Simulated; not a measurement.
Structure data:

```cif
data_structure
_symmetry_space_group_name_H-M 'P 1'
_symmetry_Int_Tables_number 1
_cell_length_a 2.9816
_cell_length_b 2.9816
_cell_length_c 2.9816
_cell_angle_alpha 90.000
_cell_angle_beta 90.000
_cell_angle_gamma 90.000
_cell_volume 26.51
loop_
_atom_site_label
_atom_site_type_symbol
_atom_site_fract_x
_atom_site_fract_y
_atom_site_fract_z
_atom_site_occupancy
Al1 Al 0.00000 0.00000 0.00000 1
Ru1 Ru 0.50000 0.50000 0.50000 1
```

Before looking at a picture, describe the arrangement of atoms.

The solid is AlRu. Space group: Pm-3m (No. 221). Lattice: primitive cubic. This arrangement goes by the name caesium chloride (CsCl, B2) type. Atoms per cell: 2 (1 Al, 1 Ru). The Al atoms are each bonded to eight Ru in a cubic arrangement at 2.58 Å. Around each Ru lie eight Al in a cubic arrangement at 2.58 Å. Some metal-metal contacts may not be counted. The bonds build a three-dimensional framework.

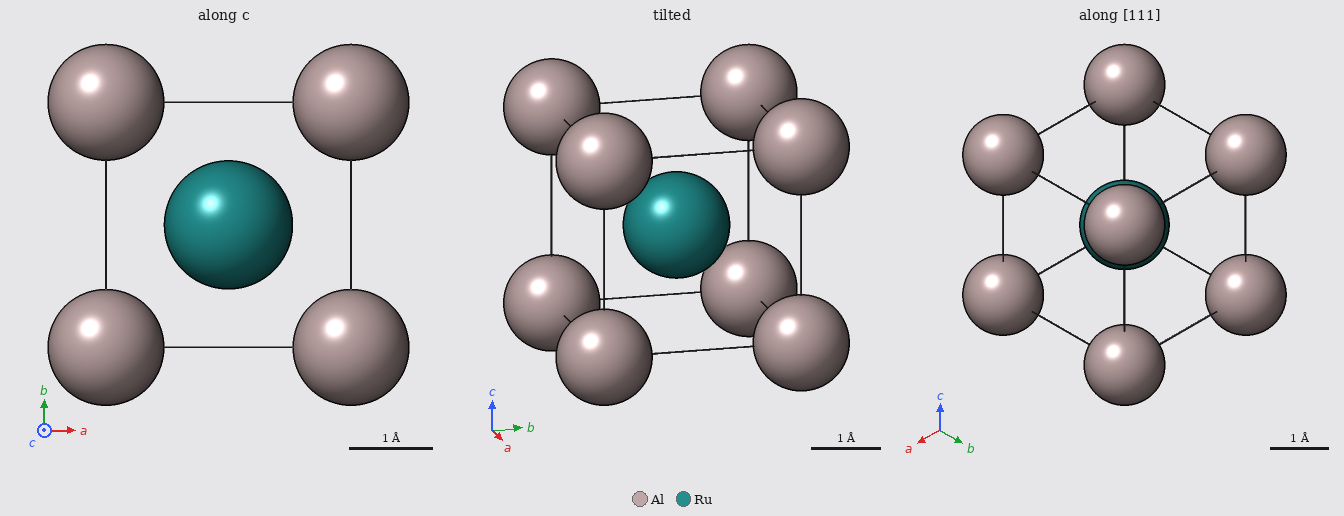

This spheres-only model is shown along the c axis, slightly off an axis and along [111]. Thin lines show the conventional unit cell, with boundary atoms drawn in all their periodic places.

Starting structure: a structure as deposited in the Crystallography Open Database. The cell was then strained or its atoms displaced on purpose. It went into a calculation with the program.

Timing: the run behind this (2 atoms in its input) took 15 s of wall time on one thread of Arm Neoverse V2, with a peak memory of 0.37 GiB. The command was `dft run input.yaml --threads 1 --pin off --max-ram 3072MiB --backend cpu --events-out ev --progress --plain --runs-dir out`. The host was shared, so the time is rough. The program was a development build.
